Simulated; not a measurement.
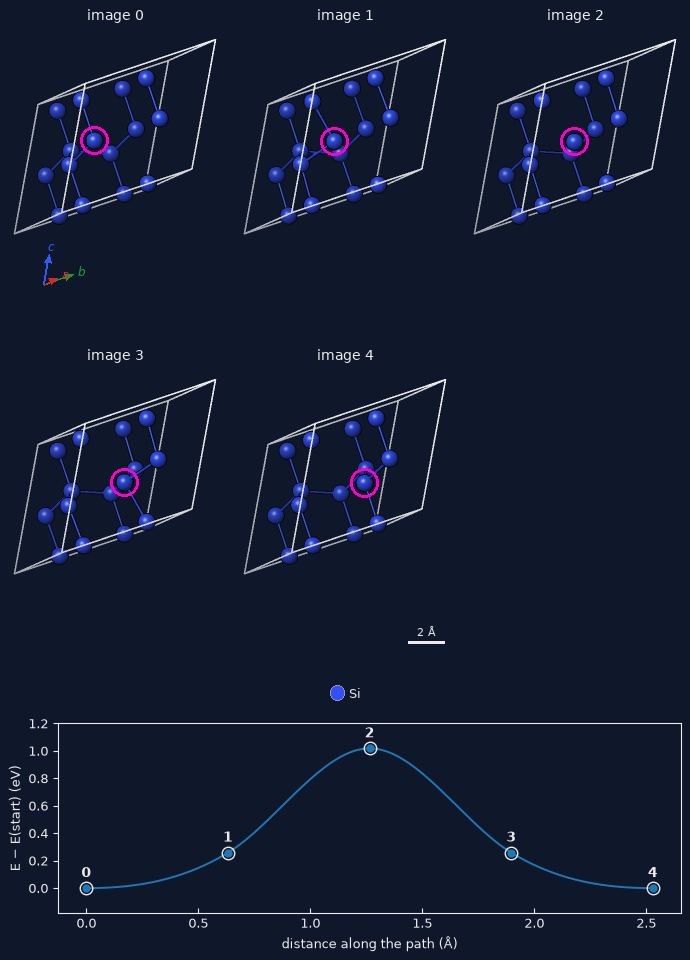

A search for the minimum-energy path of a defect cell of composition Si with a Si vacancy (15 atoms in the cell) by the nudged elastic band. Images are numbered from 0 (start) to 4 (end). Style: ball-and-stick. Shown: the reduced simulation cell (origin moved), from a free direction. The moving atom is ringed, with any periodic copies. Lengths and directions refer to the drawn axes. Bonds to atoms that aren't drawn are left out.

Theory: DFT, PAW plane waves, PBE. Run with plane-wave cutoff 420 eV; k-point mesh 2 × 2 × 2; cold smearing 0.15 eV; 3 movable images; climbing image; force threshold 0.1 eV/Å; iteration limit 40.

### Describe the mechanism and the energy profile.

The barrier is about 1.02 eV in both directions, with image 2 at the top; the ends have the same energy. It is a vacancy jump: a nearby atom moves into the empty site and leaves its own site empty. A Si atom travels furthest, 2.41 Å from end to end, along [−1 3 −1], on a straight line. At the highest image its nearest neighbour (Si) is 2.96 Å away, against 2.38 Å at the start, and the surrounding atoms stand up to 0.05 Å off the mean of their end positions. Breaking: 3 Si–Si (2.38 → 3.91–3.92 Å). Forming: 3 Si–Si (3.91–3.92 → 2.38 Å). The band converged in 3 iterations. The largest component of the band force went from 0.53 to 0.04 eV/Å. The climbing image converged on the top of the path. Its curvatures weren't checked. The force threshold of 0.1 eV/Å is loose, so the barrier is approximate.

Limits of the set-up: the k-point mesh may be coarse for a cell with partly filled bands; the periodic images lie only 7.8 Å apart, so the values are limited by the cell's size.

Time and hardware: the run behind this (15 atoms in its input) needed 39 s (wall time) on 4 threads of Arm Neoverse V1, with a peak memory of 1.1 GiB. Command: `dft run input.yaml --threads 4 --pin off --max-ram 8192MiB --backend cpu --events-out ev --progress --plain --runs-dir out`. The host was shared with other jobs. The program was a development build.
